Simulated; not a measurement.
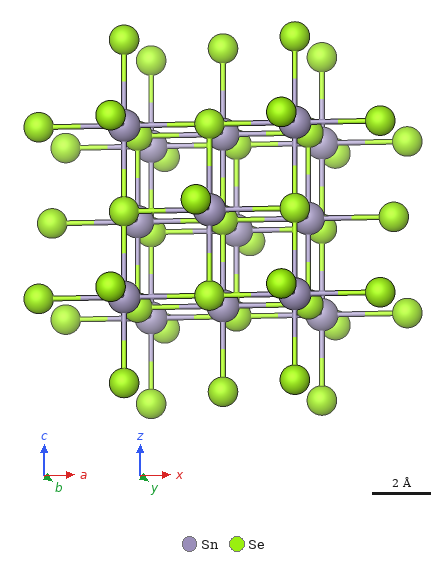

Solid SnSe (Fm-3m): the cell is strained along x alone, with the atoms kept at their fractional coordinates. x, y and z are the Cartesian axes of the input. The picture shows the reference cell. A ball-and-stick model of the conventional cell (4 times the calculation's cell), seen along the b axis, with a slight tilt. Lengths and directions refer to the drawn axes.

Level of theory: DFT r2SCAN, scalar-relativistic, plane waves, PAW. Set-up: plane-wave cutoff 500 eV; k-point mesh 10 × 10 × 10; occupations gaussian; smearing width 0.05 eV; no spin polarisation. Energies (free energies at the smearing named) are counted from the cell as listed in its source, which wasn't relaxed.

```xyz
2
Lattice="0.0000 3.0100 3.0100 3.0100 0.0000 3.0100 3.0100 3.0100 0.0000" Properties=species:S:1:pos:R:3 pbc="T T T"
Sn    0.0000    0.0000    0.0000
Se    3.0100    3.0100    3.0100
```

Give the energy at each point (the strain: −0.0600, −0.0450, −0.0300, −0.0150, 0.0000, 0.0150, 0.0300, 0.0450, 0.0525, 0.0600).

```tsv
strain	ΔE (meV/atom)
−0.0600	52.8
−0.0450	27.8
−0.0300	11.6
−0.0150	2.7
0.0000	0.0
0.0150	2.5
0.0300	9.3
0.0450	19.5
0.0525	25.7
0.0600	32.5
```

The lowest computed point lies at the strain 0.00 (0.0 meV/atom). The curvature at zero strain, (1/V) d²E/dε², is about 140 GPa; it is C₁₁ with clamped ions. The distortion takes the space group from Fm-3m to I4/mmm. At the strain −0.06 the cell of the drawing goes a 6.020 → 5.659 Å.

The computed profile:

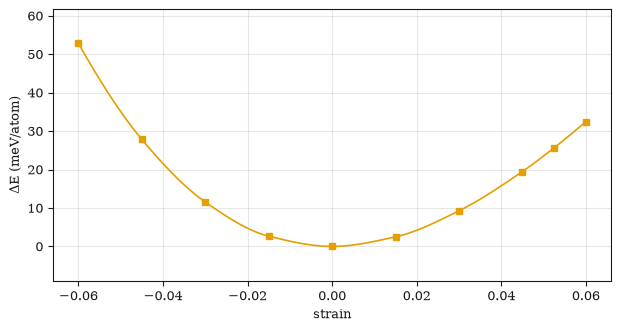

Time and hardware: 10 of the runs behind this (r2SCAN single point; inputs of 2 atoms) took 12 to 20 s of wall time each (median 15 s), on one thread of Intel Xeon Platinum 8259CL (Skylake/Cascade Lake). Launch command: `dft run input.yaml --threads 1 --pin off --max-ram 2560MiB --backend cpu --events-out ev --progress --plain --runs-dir out`. The hosts were shared, and the program was a development build.
